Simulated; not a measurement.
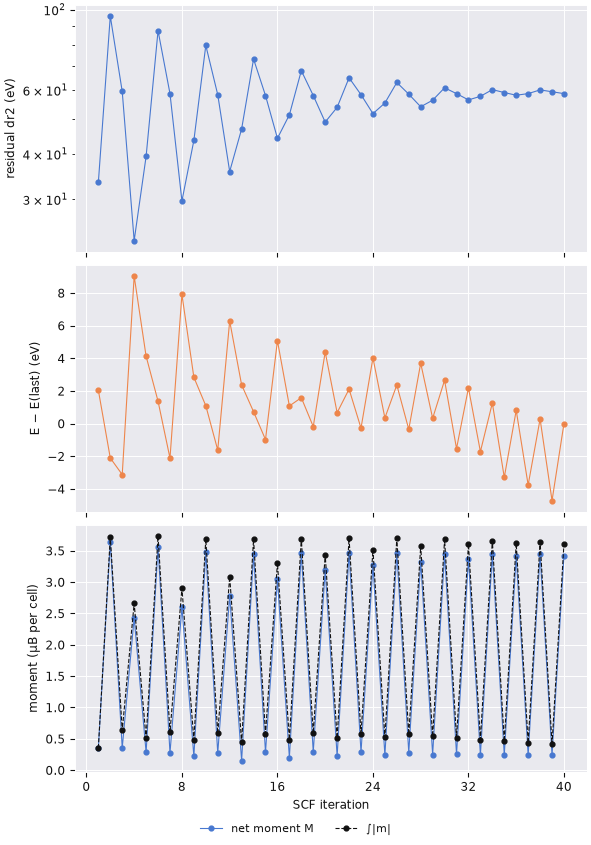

Plot: SCF iterations of a calculation: density residual dr2, Harris–Foulkes energy less its last value, magnetic moments. TmAs (Fm-3m, 2 atoms in the cell); the program, DFT, r2SCAN+U, PAW, plane waves, scalar-relativistic; cutoff 500 eV, 6×6×6 k-mesh, Fermi–Dirac smearing of 0.1 eV, collinear spins, U = 2.3 eV on Tm f. Setting under test: linear mixing, beta 0.2, no preconditioner. dr2 is the charge part; the magnetisation has a residual of its own.

It did not converge: it stopped after 40 iterations. In the end the energy jumps back and forth between two values on alternate steps while the residual stays near 60, so the iteration is locked in a two-step cycle. The residual starts near 30 and ends near 60 eV. The net moment doesn't settle. Over the last points it still swings between 0.2 and 3.4 μB per cell.

Cost: the run behind this (2 atoms in its input) lasted 45 s of wall time on 2 threads (processor not recorded). The command was `dft run input.yaml --threads 2 --pin off --max-ram 5120MiB --backend cpu --events-out ev --progress --plain --runs-dir out`. The program was a development build.
